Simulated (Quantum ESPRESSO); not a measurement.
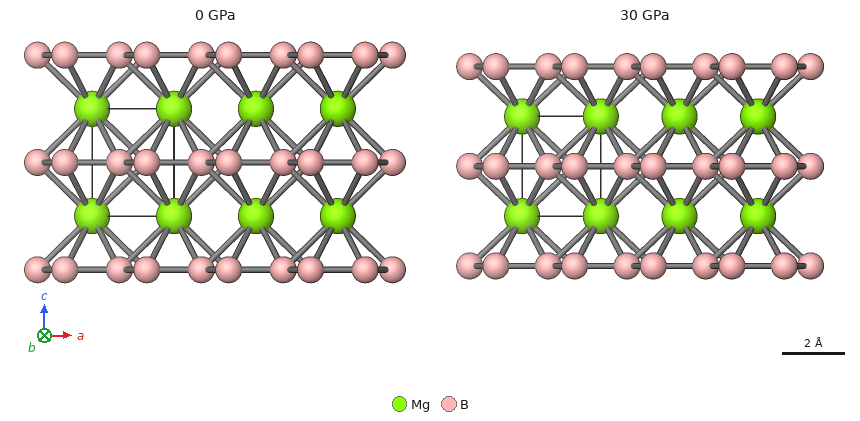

A crystal of MgB2 (set up in P6/mmm), relaxed (cell and atoms) at several target pressures. The picture shows the first and the last member. A ball-and-stick model of the cell of the calculation, repeated 3 × 1 × 1 with one cell outlined, seen along the b axis.

Computed with Quantum ESPRESSO 7.5: PBEsol, GBRV 1.5 PBEsol. Set-up: plane-wave cutoff 707.5 eV; k-point mesh 10 × 10 × 8; occupations fermi-dirac; smearing width 0.05 eV; no spin polarisation.

```csv
pressure (GPa),volume (Å³/atom),a (Å),c (Å)
0,9.470,3.069,3.482
2,?,?,?
5,9.170,3.044,3.427
10,8.909,3.022,3.379
20,8.471,2.982,3.299
30,8.114,2.948,3.234
```

> Estimate the missing row from the others, and compare with the calculation.

Murnaghan's form V = V₀(1 + B′P/B₀)^(−1/B′), with V₀ = 9.470 Å³ from the row at zero pressure, fits the other rows with B₀ = 147 GPa and B′ = 3.44 (largest miss 0.001 Å³). At 2 GPa it gives 9.470 × (1 + 3.44 × 2/147)^(−1/3.44) = 9.345 Å³ per atom. The calculation gives 9.345 Å³/atom (a = 3.059 Å, c = 3.459 Å). The estimate is right to the digits shown. From the first member to the last: B–Mg 2.484 → 2.348 Å, B–B 1.772 → 1.702 Å.

The whole series:

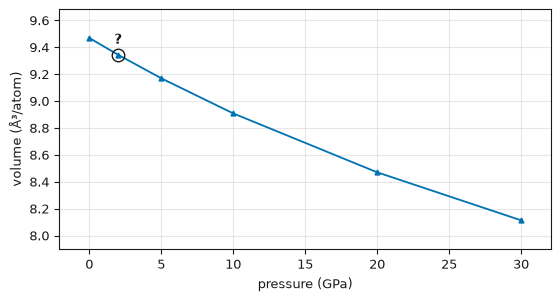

Whether another phase lies lower wasn't checked.

Cost: 6 timed runs behind this (PBEsol cell relaxation; inputs of 3 atoms) needed 55 to 59 s of wall time each (median 58 s), on 2 MPI ranks of Arm Neoverse V1. Launch command: `OMP_NUM_THREADS=1 mpirun -n 2 pw.x -nk 2 -in pw.in > pw.out`. The hosts were shared with other jobs, which can slow a run.
